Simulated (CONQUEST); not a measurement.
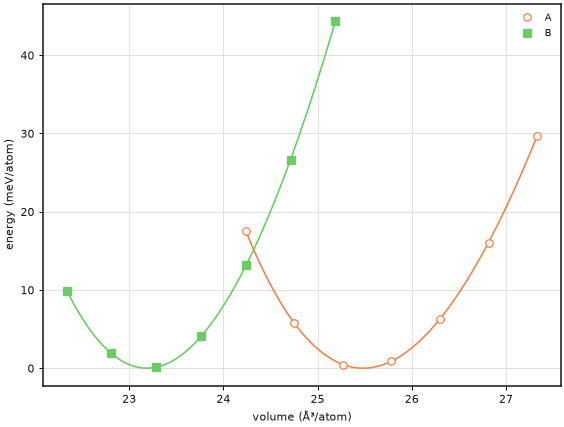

The figure compares two calculations of the energy against volume, each curve from its own zero. The first is for ZrS₂, space group P-3m1 (No. 164).

The cell holds 6 atoms.

Calculation (CONQUEST 1.3): DFT in numerical atomic orbitals with pseudopotentials, no spin polarisation; energies at scaled volumes of the given cell, shape and fractions fixed, counted from the fit's minimum, third-order Birch-Murnaghan fit. Level: PBEsol.

- k mesh: 7×5×4
- occupations: Fermi–Dirac
- smearing width: 0.05 eV
- potentials: PseudoDojo NC PBEsol
- program settings: basis DZP, grid points 36,60,60

In the second, S is replaced by Se on all its sites, which gives ZrSe₂ in the same structure.

Q: Which of A and B is the second calculation, and what did the change do?

A: A. The equilibrium volume rises from 23.19 to 25.48 Å³/atom (+10 %) and the bulk modulus falls from 95.4 to 82.8 GPa (−13 %).

For both, limits of the calculation: the atomic fractions, and in a volume scan the shape, are frozen while scaling, which makes layered, chain and framework solids too stiff.

V0 and the bulk modulus come from third-order Birch–Murnaghan fits.

Of two timed runs behind this (PBEsol equation of state), the shorter took 18 min of wall time and the longer 20 min, on one thread of AMD EPYC 7R43 (Zen 3) or Intel Xeon at 2.5 GHz (Skylake/Cascade Lake). The hosts were shared with other jobs.
